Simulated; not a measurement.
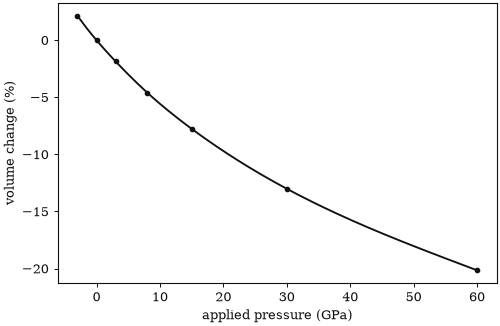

The figure shows the volume change against applied pressure for InRh, space group Pm-3m (No. 221).

The given structure:
```
CELL_PARAMETERS angstrom
3.23700 0.00000 0.00000
0.00000 3.23700 0.00000
0.00000 0.00000 3.23700
ATOMIC_POSITIONS crystal
In 0.50000 0.50000 0.50000
Rh 0.00000 0.00000 0.00000
```

How it was computed, with an electronic-structure code: volume, enthalpy and cell of a crystal along a series of hydrostatic pressures at zero temperature, keeping its symmetry; changes are against the given cell; the k mesh follows the cell and the gap; plane waves with PAW datasets, Γ-centred k mesh; energies extrapolated to zero smearing. Level: PBE, no spin polarisation.

wave cutoff 420 eV; occupations Gaussian; k mesh at zero pressure 14×14×14; smearing width at zero pressure 0.1 eV.

From this curve and the settings, what does the calculation give for the change of a and enthalpy change at the same points?

The change of a falls from 0.71 % at applied pressure −3 GPa to −7.23 % at 60 GPa. The enthalpy change rises from −0.32 eV/atom at applied pressure −3 GPa to 5.58 eV/atom at 60 GPa.

```csv
applied pressure (GPa),change of a (%),enthalpy change (eV/atom)
-3,0.71,-0.32
0,0.00,0.00
3,-0.62,0.31
8,-1.55,0.83
15,-2.66,1.52
30,-4.54,2.94
60,-7.23,5.58
```

Cost: 7 timed runs behind this (inputs of 2 atoms) took 15 to 29 s of wall time each (median 16 s), on one thread of Arm Neoverse V2 (where recorded). Of these: PBE cell relaxation, 29 s. Launch command of the longest: `dft run input.yaml --threads 1 --pin off --max-ram 2560MiB --backend cpu --events-out ev --progress --plain --runs-dir out`. Some hosts were shared, so the times are rough. The program was a development build.
